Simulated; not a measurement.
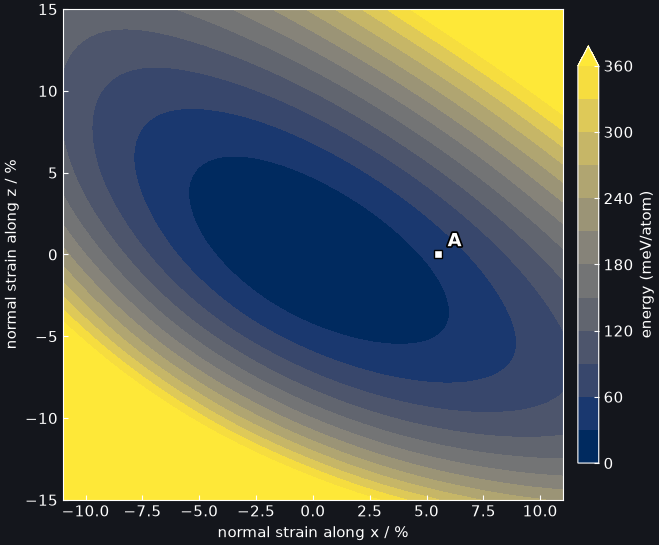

Ta (Im-3m, No. 229; 1 atom in the cell). The energy is mapped over two homogeneous strains (x, y and z along the cube axes). First axis: normal strain along x. Second axis: normal strain along z. Nothing is relaxed (symmetry fixes all fractional coordinates). The scan uses a 9 × 9 grid. Points are written as (first, second). All energies are given in meV/atom relative to the lowest grid point. Theory: DFT PBE, scalar-relativistic, plane waves, PAW. Settings: cutoff 420 eV, k-mesh 18×18×18, gaussian smearing 0.15 eV, no spin polarisation.

In the figure: filled contours, one colour for all values above the top of the scale, the point A. Between grid points the surface is interpolated.

> Is A at rest? If not, where is it pushed?

A, at (5.50 %, 0.00 %), is not a stationary point. The computed force is 14 meV/atom for each 1 % towards smaller values of normal strain along x and 9.1 meV/atom for each 1 % towards smaller values of normal strain along z.

PAW datasets: the set soft_1.

Cost: the run behind this needed 5.3 min on one thread of AMD EPYC 9R45 (Zen 5). Launch command: `dft run input.yaml --threads 1 --pin off --max-ram 2048MiB --backend cpu --events-out ev --progress --plain --runs-dir out`. The host was shared with other jobs. The program was a development build.
